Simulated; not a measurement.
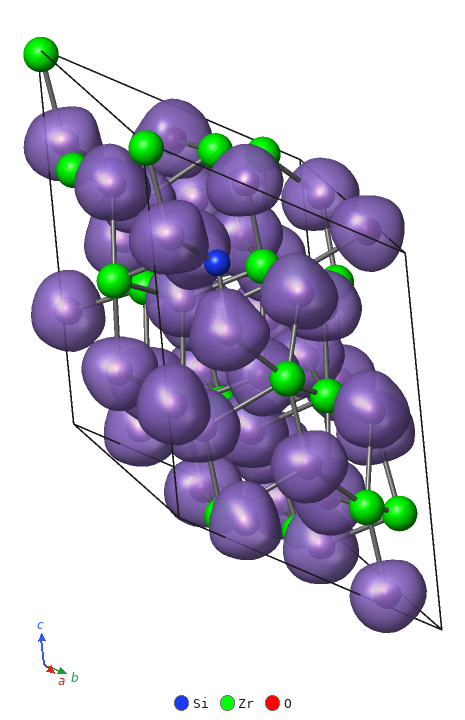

Figure 1: Zr15SiO32 (cell with a defect). Isosurface of the ELF at 0.65 (purple), seen slightly off an axis. Core shells and regions of very low density are left out. Sticks mark near contacts.

All numbers below come from DFT PBE, scalar-relativistic, plane waves, PAW.

```
CELL_PARAMETERS angstrom
0.00000 -7.24200 5.28244
-7.24200 0.00000 -5.28244
7.24200 0.00000 -5.28244
ATOMIC_POSITIONS crystal
Si 0.00000 0.25000 0.75000
Zr 0.47215 0.48751 0.98751
Zr 0.00000 0.48464 0.51249
Zr 0.00000 0.01249 0.98464
Zr 0.50000 0.25000 0.25000
Zr 0.50000 0.75000 0.75000
Zr 0.00000 0.75000 0.25000
Zr 0.52785 0.01536 0.51536
Zr 0.26062 0.99762 0.73763
Zr 0.75999 0.26237 0.02299
Zr 0.26062 0.23763 0.49762
Zr 0.24001 0.76300 0.00238
Zr 0.73938 0.97701 0.23700
Zr 0.75999 0.52299 0.76237
Zr 0.24001 0.50238 0.26300
Zr 0.73938 0.73700 0.47701
O 0.23430 0.98000 0.95508
O 0.76570 0.22079 0.24571
O 0.30247 0.23622 0.73622
O 0.21635 0.69440 0.19440
O 0.69753 0.93375 0.43375
O 0.78365 0.47804 0.97804
O 0.23430 0.45508 0.48000
O 0.76570 0.74571 0.72079
O 0.26406 0.96792 0.46792
O 0.80121 0.23204 0.73204
O 0.25552 0.21235 0.23716
O 0.25552 0.73716 0.71235
O 0.74448 0.95683 0.98164
O 0.74448 0.48164 0.45683
O 0.19879 0.43083 0.93083
O 0.73594 0.70386 0.20386
O 0.00000 0.80560 0.52196
O 0.52492 0.04492 0.77921
O 0.00000 0.02196 0.30560
O 0.00000 0.56625 0.76378
O 0.47508 0.75429 0.02000
O 0.52492 0.27921 0.54492
O 0.00000 0.26378 0.06625
O 0.47508 0.52000 0.25429
O 0.52481 0.28765 0.04317
O 0.00000 0.53208 0.29614
O 0.52481 0.54317 0.78765
O 0.47519 0.01836 0.26284
O 0.00000 0.26796 0.56917
O 0.00000 0.79614 0.03208
O 0.47519 0.76284 0.51836
O 0.00000 0.06917 0.76796
```

Where are the electrons localised?

The ELF exceeds this value in four regions on O in which the atom's valence shell and bonds are merged and 28 regions wrapped around O (the valence shell of each), counted in one cell of 48 atoms. Regions shared between cells count once.

Values along some short contacts:
Si–O (1.68 Å): the ELF peaks at about 0.85 between the atoms, as expected for a polar covalent bond. Zr–O (2.04 Å): the ELF peaks at about 0.85 in the valence shell of O, 0.6 Å from its nucleus, and drops to about 0.25 between the two atoms (no localised pair shows between them).

Does the calculation give a band gap?

It is gapped, with a Kohn–Sham gap of 4.1 eV on the k-point mesh (the band edges may lie off the mesh, which would make the gap smaller).

Cost: a run of the PBE relaxation behind this (48 atoms in its input) needed 4.5 min on 4 threads of Arm Neoverse V1, with a peak memory of 2.1 GiB. The command was `dft run input.yaml --threads 4 --pin off --max-ram 6144MiB --backend cpu --events-out ev --progress --plain --runs-dir out`. The host was shared, and the program was a development build.
